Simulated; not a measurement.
## What a change does: single-point calculation on SiO2

System: SiO2 (P1, 9 atoms in the cell).
Method of run 1: DFT r2SCAN, scalar-relativistic, plane waves, PAW, no spin polarisation.

The structure derives from an entry of the Crystallography Open Database. Text and figures count atoms from 1; the logs count them from 0 in places.

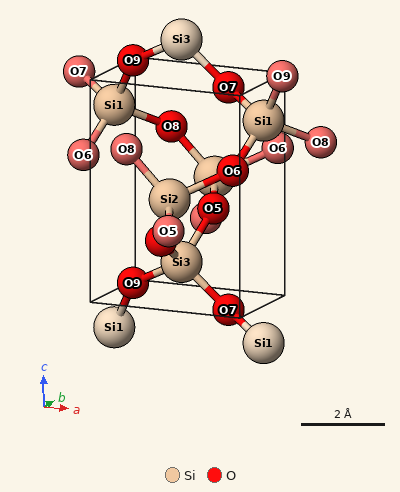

Figure 1. The input geometry (ball-and-stick view of the reduced cell, seen slightly off an axis; neighbours outside the cell are drawn fainter; atoms are numbered from 1 in the order of the input). An atom can appear more than once, as a periodic image.

## Input, run 1
```yaml
crystal:
  lattice:
    - [4.2624514457, -2.4609018695, -2.2107e-06]
    - [4.2624514457, 2.4609018695, -2.2107e-06]
    - [-2.8077e-06, 0.0, 5.4168398371]
  atoms:
    - { symbol: Si, position: [0.4689958106, 0.000102878, 0.1666668522] }
    - { symbol: Si, position: [0.5307865864, 0.4692134136, 0.5] }
    - { symbol: Si, position: [0.999897122, 0.5310041894, 0.8333331478] }
    - { symbol: O, position: [0.2490029752, 0.578611889, 0.7106236969] }
    - { symbol: O, position: [0.8357898691, 0.4050415386, 0.613453261] }
    - { symbol: O, position: [0.5669958811, 0.1362475506, 0.3772856186] }
    - { symbol: O, position: [0.1246354915, 0.2606642366, 0.0439694517] }
    - { symbol: O, position: [0.3934255307, 0.7230344445, 0.2801151827] }
    - { symbol: O, position: [0.7113731831, 0.8474019282, 0.9467694279] }
basis:
  ecutwfc: 500
kpoints:
  mp_grid: { grid: [6, 6, 4] }
hamiltonian:
  xc: r2scan
scf:
  occupations: { method: gaussian, width: 0.05 }
output:
  forces: true
  stress: true
  eigenvalues: true
```

Command:
```bash
dft run input.yaml --threads 2 --pin off --max-ram 5120MiB --backend cpu --events-out ev --progress --plain --runs-dir out
```

Hardware: 2 threads of Arm Neoverse V2, 24 GiB of memory available, shared host.

## Output, shortened to warnings, some set-up lines, iterations and results (run 1)
```
Basis set: ecut = 500 eV, 2869 PW (Γ), exchange–correlation on 144×144×160 points (64 copies of the dense FFT grid, shifted against one another)
Symmetry: 1 space group operations
k-points: 76 of 144 (time reversal used)
Initial density: superposition of atomic densities (neutral atoms: chi_scale 0, normalization atom), corrected by the library's trained network
[...]
SCF iter   1: F=—  HF=-5339.152191 eV  |F-HF|=—  |Δ(HF+E_count)|=         —  Δρ=7.08e-3  dr2=5.75e-2  dr2_τ=8.21e-1  ethr=1.77e-3  ⟨swp⟩=6.9  Hψ=13934  notcnv=0  defer=59
SCF iter   2: F=—  HF=-5339.400721 eV  |F-HF|=—  |Δ(HF+E_count)|=   2.49e-1  Δρ=4.74e-3  dr2=1.83e-2  dr2_τ=1.25e-3  ethr=1.20e-4  ⟨swp⟩=3.0  Hψ=5899  notcnv=0  defer=194
SCF iter   3: F=—  HF=-5339.397724 eV  |F-HF|=—  |Δ(HF+E_count)|=   3.00e-3  Δρ=5.89e-4  dr2=2.36e-4  dr2_τ=1.58e-4  ethr=3.81e-5  ⟨swp⟩=2.0  Hψ=4172  notcnv=0  defer=118
SCF iter   4: F=—  HF=-5339.397799 eV  |F-HF|=—  |Δ(HF+E_count)|=   7.57e-5  Δρ=2.40e-4  dr2=3.48e-5  dr2_τ=3.61e-6  ethr=4.91e-7  ⟨swp⟩=2.0  Hψ=4138  notcnv=0  defer=118
SCF iter   5: F=—  HF=-5339.397805 eV  |F-HF|=—  |Δ(HF+E_count)|=   6.07e-6  Δρ=1.27e-4  dr2=1.36e-5  dr2_τ=1.70e-6  ethr=7.24e-8  ⟨swp⟩=2.0  Hψ=3968  notcnv=0  defer=118
SCF iter   6: F=—  HF=-5339.397804 eV  |F-HF|=—  |Δ(HF+E_count)|=   1.60e-6  Δρ=5.17e-5  dr2=2.80e-6  dr2_τ=7.74e-8  ethr=2.83e-8  ⟨swp⟩=2.2  Hψ=3528  notcnv=0  defer=118
SCF iter   7: F=-5339.397804 eV  HF=-5339.397804 eV  |F-HF|=7.02e-9  |Δ(HF+E_count)|=   6.04e-8  Δρ=7.45e-6  dr2=6.12e-8  dr2_τ=5.73e-9  ethr=2.08e-10  ⟨swp⟩=9.6  Hψ=13225  …
SCF 1 converged in 7 iterations: F = -5339.397804 eV  dr2 = 6.12e-8
SCF converged after 7 iterations
Free energy (F): -5339.397804 eV
Harris-Foulkes:  -5339.397804 eV  (|F-HF|=7.02e-9)
Internal energy: -5339.397804 eV  (E = F + TS)
E sigma→0 (E₀):  -5339.397804 eV
Fermi energy:    5.304321 eV
--- Per-component energies (eV) ---
  E_band       = -242.216169
  E_kinetic    = 1216.595421
  E_local      = -2959.391867  (includes V_loc(G=0)·N_el)
  E_nonlocal   = 355.174477
  E_hartree    = 1064.699414
  E_xc         = -600.728705
  E_vxc        = -795.084157  (∫ρ·V_xc dr)
  E_paw        = -2525.894045  (= ΣΔE_a)
  E_vpaw       = -238.849183  (= ΣTr[D̂ρ^β])
  E_aug_tail   = 0.006448  (compensation charges beyond the density's cutoff)
  E_vtau       = 49.926256  (kinetic-family band-sum trace: ∫τ·v_τ [+ j·A + Jᵃ·Aᵃ] dr)
  E_ewald      = -1889.438002
  E_core_change = -0.420944  (= ΣΔE_core)
  E_smearing   = -0.000000  (= −TS)
  E_closure    = -0.000000  (closes the sum)
  Σ components = -5339.397804   (vs F -5339.397804, Δ=0.00e0)
--- Forces (eV/Å), atoms counted from 1 ---
  atom   1  Si    -4.76328743     1.17608053    -1.71393478
  atom   2  Si    -4.37050127     2.26225185    -2.01562475
  atom   3  Si    -4.74034589     1.02055165     0.80246895
  atom   4  O      3.42218548    -1.63070108    -1.98534176
  atom   5  O      4.01139163    -2.37923354     2.77226579
  atom   6  O      3.45738146     0.78492265     3.07748745
  atom   7  O      0.76190000    -0.84401525     0.21806433
  atom   8  O      1.56298882     0.28698560    -0.40587031
  atom   9  O      0.65824496    -0.67683526    -0.74953059
  max |Σ_I F_I| component: 4.22e-5 eV/Å
--- Stress (GPa, compression-positive) ---
        5.032130      -6.606235       1.465958
       -6.606239       0.362567       0.214091
        1.465948       0.214098       3.582262
  P = ⅓ Tr σ = 2.9923 GPa (29.923 kbar)
```

For run 2 the input was changed thus:
```diff
-    - { symbol: O, position: [0.2490029752, 0.578611889, 0.7106236969] }
-    - { symbol: O, position: [0.8357898691, 0.4050415386, 0.613453261] }
-    - { symbol: O, position: [0.5669958811, 0.1362475506, 0.3772856186] }
-    - { symbol: O, position: [0.1246354915, 0.2606642366, 0.0439694517] }
-    - { symbol: O, position: [0.3934255307, 0.7230344445, 0.2801151827] }
-    - { symbol: O, position: [0.7113731831, 0.8474019282, 0.9467694279] }
+    - { symbol: O, position: [0.288385492, 0.5951545328, 0.7198848173] }
+    - { symbol: O, position: [0.8751723859, 0.4215841824, 0.6227143814] }
+    - { symbol: O, position: [0.6063783979, 0.1527901944, 0.386546739] }
+    - { symbol: O, position: [0.1640180083, 0.2772068804, 0.0532305721] }
+    - { symbol: O, position: [0.4328080475, 0.7395770883, 0.2893763031] }
+    - { symbol: O, position: [0.7507556999, 0.863944572, 0.9560305483] }
```

What does this change do to the results?

With the same functional and potentials, run 2 lies 8.9 meV per atom lower. The pressure goes from 2.99 to 2.73 GPa. The largest force goes from 5.426 to 4.983 eV/Å. The number of SCF iterations is the same.

## Output, shortened to warnings, some set-up lines, iterations and results (run 2)
```
Basis set: ecut = 500 eV, 2869 PW (Γ), exchange–correlation on 144×144×160 points (64 copies of the dense FFT grid, shifted against one another)
Symmetry: 1 space group operations
k-points: 76 of 144 (time reversal used)
Initial density: superposition of atomic densities (neutral atoms: chi_scale 0, normalization atom), corrected by the library's trained network
[...]
SCF iter   1: F=—  HF=-5339.232192 eV  |F-HF|=—  |Δ(HF+E_count)|=         —  Δρ=7.05e-3  dr2=5.70e-2  dr2_τ=8.17e-1  ethr=1.77e-3  ⟨swp⟩=7.0  Hψ=14008  notcnv=0  defer=62
SCF iter   2: F=—  HF=-5339.481119 eV  |F-HF|=—  |Δ(HF+E_count)|=   2.49e-1  Δρ=4.74e-3  dr2=1.83e-2  dr2_τ=1.23e-3  ethr=1.19e-4  ⟨swp⟩=3.0  Hψ=5900  notcnv=0  defer=193
SCF iter   3: F=—  HF=-5339.478106 eV  |F-HF|=—  |Δ(HF+E_count)|=   3.01e-3  Δρ=5.79e-4  dr2=2.14e-4  dr2_τ=1.56e-4  ethr=3.81e-5  ⟨swp⟩=2.0  Hψ=4174  notcnv=0  defer=117
SCF iter   4: F=—  HF=-5339.478190 eV  |F-HF|=—  |Δ(HF+E_count)|=   8.34e-5  Δρ=2.34e-4  dr2=3.27e-5  dr2_τ=3.30e-6  ethr=4.46e-7  ⟨swp⟩=2.0  Hψ=4139  notcnv=0  defer=117
SCF iter   5: F=—  HF=-5339.478197 eV  |F-HF|=—  |Δ(HF+E_count)|=   7.11e-6  Δρ=1.25e-4  dr2=1.32e-5  dr2_τ=1.59e-6  ethr=6.81e-8  ⟨swp⟩=2.0  Hψ=3977  notcnv=0  defer=117
SCF iter   6: F=—  HF=-5339.478195 eV  |F-HF|=—  |Δ(HF+E_count)|=   1.44e-6  Δρ=5.23e-5  dr2=2.89e-6  dr2_τ=7.63e-8  ethr=2.76e-8  ⟨swp⟩=2.3  Hψ=3790  notcnv=0  defer=117
SCF iter   7: F=-5339.478195 eV  HF=-5339.478195 eV  |F-HF|=5.48e-10  |Δ(HF+E_count)|=   5.85e-8  Δρ=7.78e-6  dr2=6.46e-8  dr2_τ=6.48e-9  ethr=2.08e-10  ⟨swp⟩=9.4  Hψ=12902  …
SCF 1 converged in 7 iterations: F = -5339.478195 eV  dr2 = 6.46e-8
SCF converged after 7 iterations
Free energy (F): -5339.478195 eV
Harris-Foulkes:  -5339.478195 eV  (|F-HF|=5.48e-10)
Internal energy: -5339.478195 eV  (E = F + TS)
E sigma→0 (E₀):  -5339.478195 eV
Fermi energy:    5.301345 eV
--- Per-component energies (eV) ---
  E_band       = -242.160169
  E_kinetic    = 1216.496663
  E_local      = -2958.894628  (includes V_loc(G=0)·N_el)
  E_nonlocal   = 355.057678
  E_hartree    = 1064.552414
  E_xc         = -600.707605
  E_vxc        = -795.055193  (∫ρ·V_xc dr)
  E_paw        = -2525.857650  (= ΣΔE_a)
  E_vpaw       = -238.809419  (= ΣTr[D̂ρ^β])
  E_aug_tail   = 0.006449  (compensation charges beyond the density's cutoff)
  E_vtau       = 49.924746  (kinetic-family band-sum trace: ∫τ·v_τ [+ j·A + Jᵃ·Aᵃ] dr)
  E_ewald      = -1889.710573
  E_core_change = -0.420944  (= ΣΔE_core)
  E_smearing   = -0.000000  (= −TS)
  E_closure    = 0.000000  (closes the sum)
  Σ components = -5339.478195   (vs F -5339.478195, Δ=0.00e0)
--- Forces (eV/Å), atoms counted from 1 ---
  atom   1  Si     4.49279749    -1.17314220    -0.09165537
  atom   2  Si     3.52708156    -0.14145260     1.11995289
  atom   3  Si     4.45095423    -0.38514569     1.89182067
  atom   4  O     -1.96212789     1.10098295     1.19711560
  atom   5  O     -3.67801738     1.05139145    -3.19314720
  atom   6  O     -2.98527180    -1.28411526    -2.16449292
  atom   7  O     -0.55011587     1.27085452    -0.47355348
  atom   8  O     -2.48234809    -0.90031402     1.15676934
  atom   9  O     -0.81291734     0.46093077     0.55718978
  max |Σ_I F_I| component: 3.49e-5 eV/Å
--- Stress (GPa, compression-positive) ---
        1.752096       6.028881       1.317786
        6.028891       3.029038      -0.251143
        1.317785      -0.251148       3.405768
  P = ⅓ Tr σ = 2.7290 GPa (27.290 kbar)
```

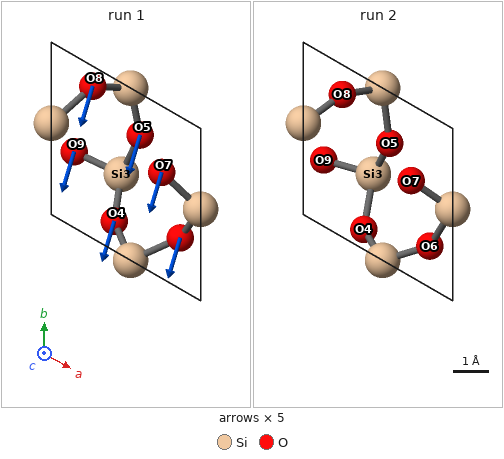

Figure 2. The two input geometries at one scale (ball-and-stick view of the reduced cell, along the c axis). The blue arrows on the first give the shifts of the atoms relative to the cell, magnified 5 times. The largest moves, 0.25 Å, are those of O atoms. Si stays in place. The lattice vectors keep their values. Among the contacts that change: O–Si 1.502 → 1.724 Å, O–Si 1.719 → 1.516 Å, O–Si 1.698 → 1.532 Å, O–Si 1.669 → 1.563 Å.

## The two runs side by side

| quantity | run 1 | run 2 |
| --- | --- | --- |
| outcome | converged | converged |
| free energy per atom (eV) | −593.2664 | −593.2754 |
| gap on the mesh (eV) | 6.51 | 6.52 |
| pressure (GPa) | 2.99 | 2.73 |
| largest force (eV/Å) | 5.426 | 4.983 |
| SCF iterations | 7 | 7 |
| irreducible k-points | 76 | 76 |
| plane waves at Γ | 2869 | 2869 |
| wall time (shared host) | 32 s | 32 s |
